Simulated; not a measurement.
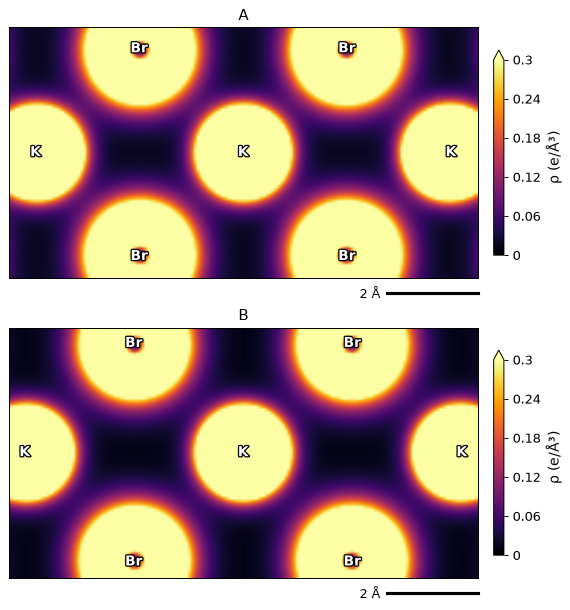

KBr. The valence charge density (pseudo) of two cells that differ in size, on the (101) plane of each (indices in the axes of the calculation cell), at one length scale and on one colour scale; one has 34.2 and the other 39.9 Å³ an atom.

Level of theory: DFT PBE, scalar-relativistic, plane waves, PAW.

The density is the valence pseudo-density of a PAW calculation; it isn't the true density close to the nuclei.

Q: Which panel shows the smaller cell, and what does the compression change?

A: Panel A is the smaller cell, by 14 % in volume. From the larger cell to the smaller, the shortest K–Br contact goes from 3.42 to 3.25 Å, and the density at its midpoint from 0.07 to 0.1 e/Å³; the pressure goes from −0.7 to 1.6 GPa; the Kohn–Sham gap goes from 4.2 eV to 4.6 eV.

Timing: of two timed runs behind this (PBE single point; inputs of 2 atoms), the shorter took 1.3 s of wall time and the longer 1.4 s, on one thread of Arm Neoverse V2. The hosts were shared with other jobs. The program was a development build.
